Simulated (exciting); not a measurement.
## Energy of CdS along an even scaling of the cell

System: CdS (F-43m, 2 atoms in the cell).
Method: Kohn-Sham DFT of a periodic cell, PBE, all-electron LAPW+lo, shipped species files, no spin polarisation (exciting sodium).

The 7 runs differ only in the geometry, by an even scaling of the cell at fixed fractional positions. The structure derives from an entry of the Crystallography Open Database.

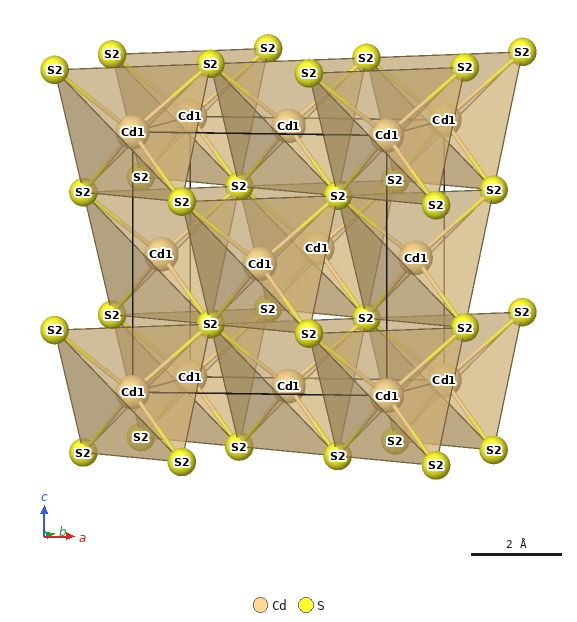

Figure 1. The structure of run 4 (polyhedral view of the cell 4 times as large as that of the calculation, set on its symmetry axes, seen at an oblique angle; polyhedra are completed across the faces of the cell; atoms are numbered from 1 in the order of the input).

### Input of run 4
```
<input>
  <title>CdS</title>
  <structure speciespath="./" tshift="false">
    <crystal scale="1">
      <basevect>0.000000000000 5.511386242471 5.511386242471</basevect>
      <basevect>5.511386242471 0.000000000000 5.511386242471</basevect>
      <basevect>5.511386242471 5.511386242471 0.000000000000</basevect>
    </crystal>
    <species speciesfile="Cd.xml" rmt="2.3">
      <atom coord="0.000000000000 0.000000000000 0.000000000000"/>
    </species>
    <species speciesfile="S.xml" rmt="1.9">
      <atom coord="0.750000000000 0.750000000000 0.750000000000"/>
    </species>
  </structure>
  <groundstate do="fromscratch" ngridk="8 8 8" rgkmax="7.5" gmaxvr="14" lmaxapw="10" lmaxmat="10" lmaxvr="8" xctype="GGA_PBE" stype="Fermi Dirac" swidth="0.00183747" nempty="10" ValenceRelativity="iora*" epsengy="1e-05" epspot="1e-05" maxscl="60" tforce="true" outputlevel="normal"/>
  <properties>
    <chargedensityplot>
      <plot3d>
        <box grid="21 21 21">
          <origin coord="0 0 0"/>
          <point coord="1 0 0"/>
          <point coord="0 1 0"/>
          <point coord="0 0 1"/>
        </box>
      </plot3d>
    </chargedensityplot>
    <elfplot>
      <plot3d>
        <box grid="21 21 21">
          <origin coord="0 0 0"/>
          <point coord="1 0 0"/>
          <point coord="0 1 0"/>
          <point coord="0 0 1"/>
        </box>
      </plot3d>
    </elfplot>
    <exccplot>
      <plot3d>
        <box grid="21 21 21">
          <origin coord="0 0 0"/>
          <point coord="1 0 0"/>
          <point coord="0 1 0"/>
          <point coord="0 0 1"/>
        </box>
      </plot3d>
    </exccplot>
  </properties>
</input>
```

Command:
```bash
OMP_NUM_THREADS=1 exciting_smp
```

Run 6 has the same physical settings and fractional positions; its lattice vectors (Å) are:
```
   0.000000    2.954879    2.954879
   2.954879    0.000000    2.954879
   2.954879    2.954879    0.000000
```

### Results, with one run withheld

```csv
run,volume per atom (Å³),"free energy per atom, from the lowest run given (meV)",gap on the mesh (eV)
1,23.319,58.40,1.27
2,23.815,37.89,1.23
3,24.312,21.80,1.19
4,24.808,10.65,1.14
5,25.304,3.39,1.10
6,25.800,?,?
7,26.296,0.00,1.01
```

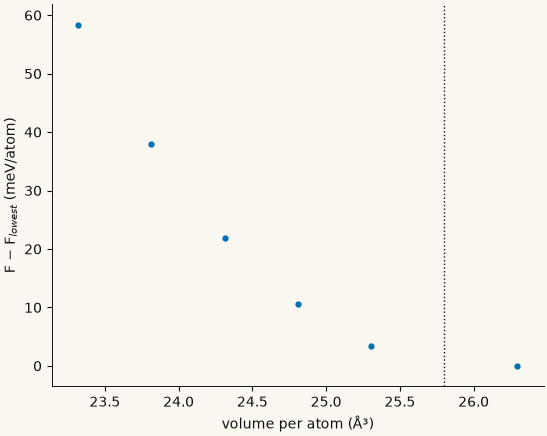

Figure 2. Free energy per atom of the runs given; the dotted line marks run 6.

Estimate the energy of run 6 from the others.

A cubic polynomial in V^(−2/3) (the Birch–Murnaghan form), fitted to the 6 runs given, misses them by at most 0.14 meV per atom. With x = V^(−2/3) − 0.11819 Å⁻², it reads F = 14.594 + 6854.3 x + 7.6939e+05 x² − 2.6516e+06 x³ (meV per atom). At run 6 it gives −0.06 meV per atom, and the run itself gives 0.26. The fit has its minimum at 26.037 Å³ per atom, where V d²F/dV² gives 57 GPa: the bulk modulus at this level, since symmetry fixes the shape and the positions. The gap on the mesh goes, without turning, from 1.27 eV in run 1 to 1.01 eV in run 7; run 6 has 1.06 eV. These are gaps of this functional on this mesh, which can miss the band edges; they aren't the measured gap.

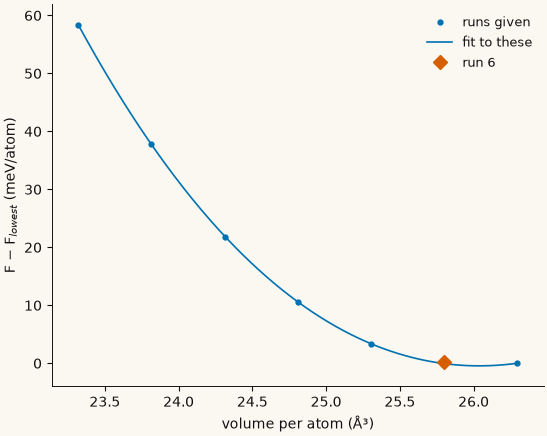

Figure 3. The fit and the withheld run.

### Some lines of the output (run 6)
```
[...]
 Total energy                               :     -5995.26730288
 Fermi energy                               :         0.12389276
 DOS at Fermi energy (states/Ha/cell)       :         0.00024926
 Absolute change in total energy   (target) :  0.948235E-03  ( 0.100000E-04)
 Total energy                               :     -5995.26751197
 Fermi energy                               :         0.12389265
 DOS at Fermi energy (states/Ha/cell)       :         0.00024925
 Absolute change in total energy   (target) :  0.209091E-03  ( 0.100000E-04)
 Total energy                               :     -5995.26751237
 Absolute change in total energy   (target) :  0.403947E-06  ( 0.100000E-04)
 Total energy                               :     -5995.26751322
 Fermi energy                               :         0.12389266
 Absolute change in total energy   (target) :  0.844812E-06  ( 0.100000E-04)
 Total energy                               :     -5995.26751267
```

Wall-clock times with 2 atoms in the input: PBE equation of state (6 runs), 1.8 to 2 min each; PBE single point, 3 min. They ran on one thread of Arm Neoverse V1. Each time covers all that its run computed. The hosts were shared with other jobs, which can slow a run.
